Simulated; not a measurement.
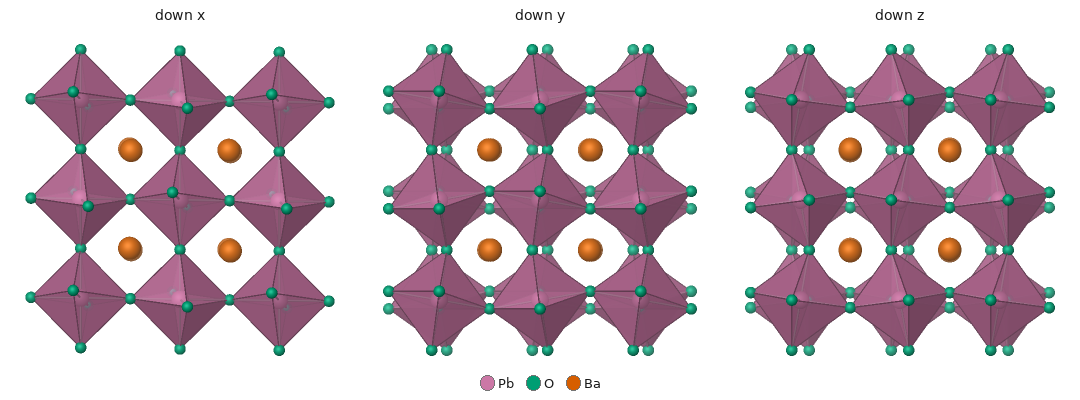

Blocks of 3 × 3 × 3 octahedra, seen down the three pseudocubic axes x, y and z (centre-to-centre directions).

BaPbO3 (space group Imma, No. 74). Coordinates: the end point of a relaxation with DFT PBE, scalar-relativistic, plane waves, PAW.

Which atoms centre the octahedra, which link them, and which fill the cavities?

Answer. Pb at the centres, O at the shared corners, Ba in the cavities: a perovskite-type framework of corner-sharing octahedra.

Give the tilt system in Glazer's notation, with the angles.

Answer. About x: no tilt; about y: out of phase, 9.2°; about z: out of phase, 9.2°. Glazer symbol a0b-b- (angles are the components of the best-fitting rigid rotation, averaged over the octahedra).

What are the Pb–O–Pb angles?

Answer. Along x: 155.6°; along y: 160.2°; along z: 160.2°.

The PBE cell relaxation behind this (10 atoms in its input) took 68 s of wall time on 8 threads (processor not recorded). The program was a development build.
